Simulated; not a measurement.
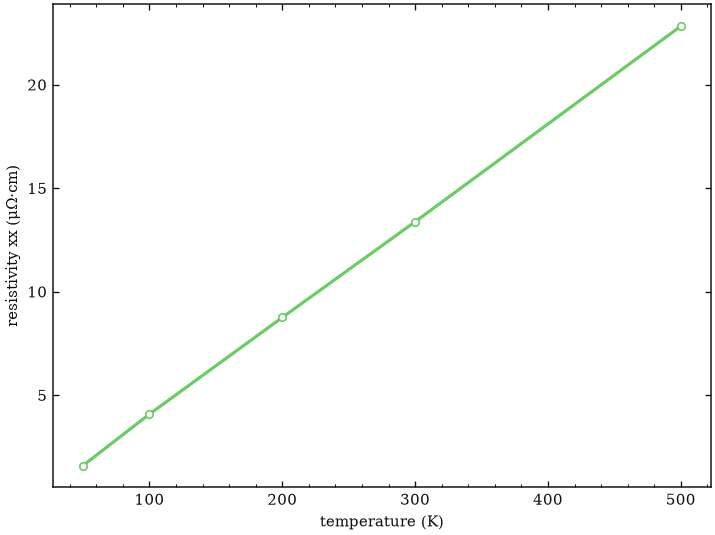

The figure shows the resistivity xx against temperature.

How it was computed, with an electronic-structure code: plane-wave density functional theory, PAW datasets, Methfessel-Paxton smearing 0.2 eV: resistivity and Hall coefficient from the Boltzmann equation with scattering by harmonic phonons alone, displaced supercell. Level: PBEsol, no spin polarisation.

Q: For which of these solids was it computed?
A. Sb₂Au, Fm-3m (No. 225), 25.9 Å³/atom
B. Al₂Au, Fm-3m (No. 225), 18.0 Å³/atom
C. OsRu, P-6m2 (No. 187), 13.6 Å³/atom

A: A, Sb₂Au: resistivity xx from 1.6 μΩ·cm to 22.8 μΩ·cm. The others give: Al₂Au, resistivity xx from 0.3 μΩ·cm to 10.9 μΩ·cm; OsRu, resistivity xx from 0.3 μΩ·cm to 16.1 μΩ·cm.

For Al₂Au, limits of the calculation: no spin-orbit coupling, which matters for these elements; not converged in the fine mesh; small supercell, couplings not converged in it.

For OsRu, limits of the calculation: no spin-orbit coupling, which matters for these elements; not converged in the fine mesh; small supercell, couplings not converged in it.

For Sb₂Au, limits of the calculation: no spin-orbit coupling, which matters for these elements; not converged in the fine mesh; small supercell, couplings not converged in it.

Time and hardware: 3 timed runs behind this (PBEsol phonon) needed 2 to 3.2 min of wall time each, on 8 threads of AMD EPYC 7R43 (Zen 3) or Arm Neoverse V2. Launch command: `dft run input.yaml --threads 8 --pin off --max-ram 15360MiB --backend cpu --events-out ev --progress --plain --runs-dir out`. The hosts were shared, and the program was a development build.
